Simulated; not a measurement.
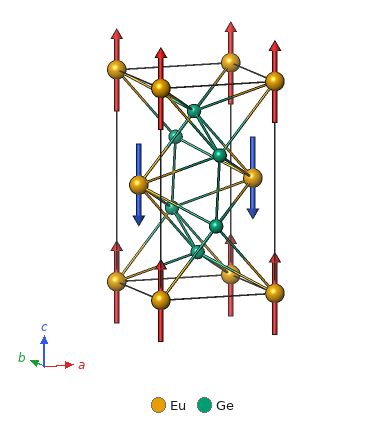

View slightly off an axis, drawn as a ball-and-stick model. Lines trace the edges of the cell (the run's own, in a reduced setting). Arrows are the site magnetic moments above 0.25 μB; longer means larger, and red and blue are up and down (without spin-orbit coupling the axis itself is arbitrary).

This is the state reached for EuGe2. The numbers come from DFT LDA+U, scalar-relativistic, plane waves, PAW, using an energy cutoff of 420 eV, k-points about 0.21 Å⁻¹ apart, Gaussian smearing of 0.05 eV, U_eff = 4.00 eV on Eu f, collinear spins.

Q: Classify the order and state the moments.

A: Antiferromagnetic (within this cell). Site moments: 1 Eu +6.9 μB and 1 Eu −6.9 μB. The net spin moment of the whole cell is 0.0 μB.

The structure was taken from a structure listed in the Materials Project. Earlier steps of the study, as a rule a relaxation of our own, may have changed the cell and positions, so they can lie some per cent off the listed ones. An electronic-structure calculation with the program was run on it.

Run time: the LDA+U single point behind this (6 atoms in its input) took 38 s (wall time) on 4 threads of Arm Neoverse V1, with a peak memory of 1.7 GiB. The command was `dft run input.yaml --threads 4 --pin off --max-ram 9216MiB --backend cpu --events-out ev --progress --plain --runs-dir out`. The host was shared, and the program was a development build.
